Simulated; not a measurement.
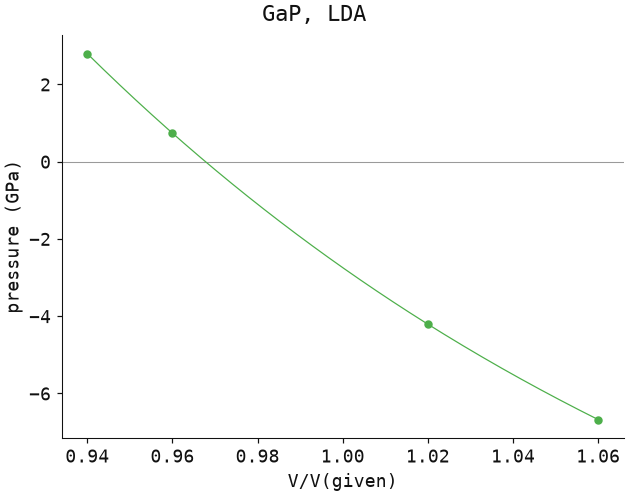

Method: periodic Kohn-Sham DFT of a crystal at fixed atoms, scaled to the stated factor times the given cell; pressure positive in compression. Level: LDA.

method frozen-core PAW; relativity scalar; k mesh 10×10×10; occupations Fermi–Dirac; smearing width 0.05 eV; wave cutoff 420 eV; PAW set soft_2.

Cell as given: a = 3.854 Å, b = 3.854 Å, c = 3.854 Å, α = 60.00°, β = 60.00°, γ = 60.00°; 2 atoms.

Pressure against V/V(given) for GaP, space group F-43m (No. 216).

V(given) is 20.24 Å³/atom.

The pressure falls from 2.793 GPa at V/V(given) 0.94 to −6.678 GPa at 1.06, and changes sign near 0.97.

Note: PAW files made with PBE.

Cost: 4 timed runs behind this (inputs of 2 atoms) needed 3.1 to 3.2 s of wall time each, on one thread of Arm Neoverse V2. The hosts were shared with other jobs. The program was a development build.
